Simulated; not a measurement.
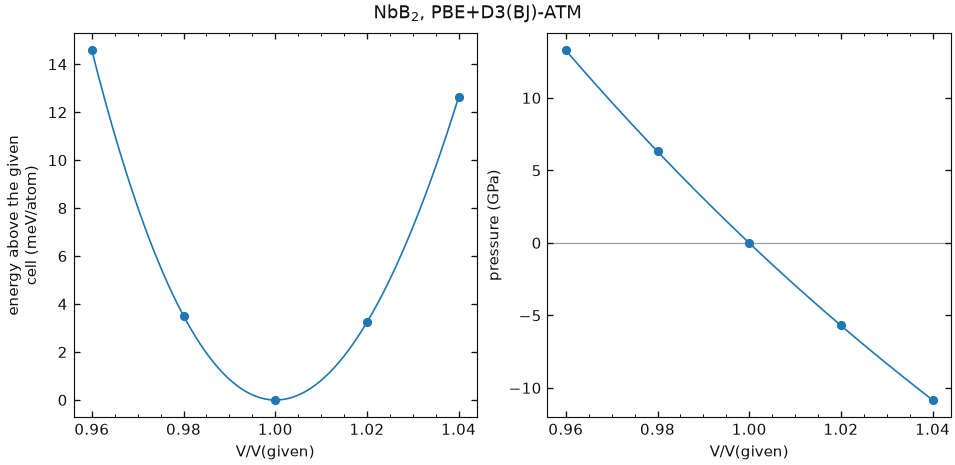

The figure shows the energy above the given cell and pressure against V/V(given) for NbB₂, space group P6/mmm (No. 191).

Cell as given: a = 3.070 Å, b = 3.070 Å, c = 3.341 Å, α = 90.00°, β = 90.00°, γ = 120.00°; 3 atoms.

Calculation: plane-wave density functional theory, PAW datasets, Gaussian smearing 0.05 eV: equation of state, the given zero-pressure cell scaled in volume with shape and atoms relaxed (as far as symmetry leaves them free). Level: PBE with D3(BJ)-ATM, no spin polarisation. The state reached is without moments.

- exact exchange fraction: 0
- fraction rule: fixed
- exchange screening: 0 1/Å
- wave cutoff: 420 eV
- k mesh: 8×8×8

V(given) is 9.09 Å³/atom.

The numbers behind the figure:

```tsv
V/V(given)	energy above the given cell (meV/atom)	pressure (GPa)
0.96	14.58	13.28
0.98	3.51	6.31
1.00	0.00	0.00
1.02	3.24	-5.69
1.04	12.63	-10.83
```

Run times: 5 of the runs behind this (inputs of 3 atoms) took 1.5 to 2.2 s of wall time each (median 2.1 s), on 4 threads of Arm Neoverse V1. The hosts were shared with other jobs. The program was a development build.
